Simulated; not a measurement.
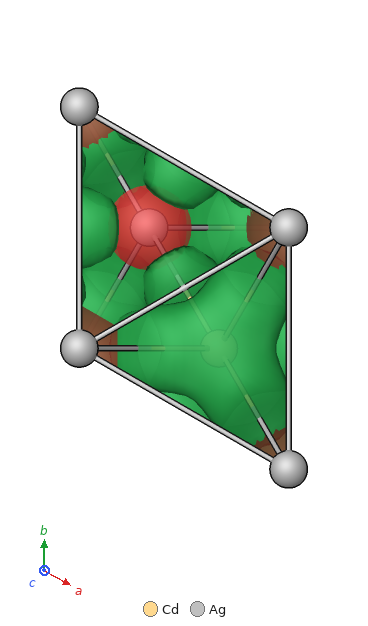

Figure. CdAg. Density of the crystal less the densities of its Ag sublattice and of the rest (Cd), each computed alone with the atoms in place (the rest without spin, the Ag sublattice without): green surfaces at +0.02 and red ones at −0.02 e/Å³, in the conventional cell seen along the c axis (the regions close to the nuclei are left out). Cores are masked to 0.9 Å (Cd) and 0.9 Å (Ag).

Space group R-3m; the calculation finds a residual pressure of about −7 GPa at this fixed cell. The cell comes from a database of computed structures, not from a measurement.

Method: DFT LDA, scalar-relativistic, plane waves, PAW.

Core electrons are frozen (PAW), so the fields are smoothed inside the atomic spheres.

What does the difference density show?

Answer. Over the whole cell, outside the masked cores, the largest gain, 0.03 e/Å³, lies 1.5 Å from a cadmium nucleus and 1.5 Å from a silver one, and the largest loss lies at the edge of the masked core of Ag.
About 0.2 e is rearranged for each Ag atom.
By Bader's partition Ag carries −0.15 e, so little net charge passes. Among metals such charges hang on how the charge between the atoms is shared out.

What is E(crystal) − E(Ag sublattice) − E(rest) for each Ag atom?

Answer. E(crystal) − E(Ag sublattice) − E(rest) is −1.6 eV for each Ag atom (negative: bound). The references are the frozen sublattices, not the elements, so this isn't a formation energy. A moment in a sublattice run without spin would make it less negative.

Time and hardware: 3 timed runs behind this took 45 to 81 s of wall time each, on one thread of Arm Neoverse N1. Launch command: `dft run input.yaml --threads 1 --pin off --max-ram 2560MiB --backend cpu --events-out ev --progress --plain --runs-dir out`. The hosts were shared with other jobs. The program was a development build.
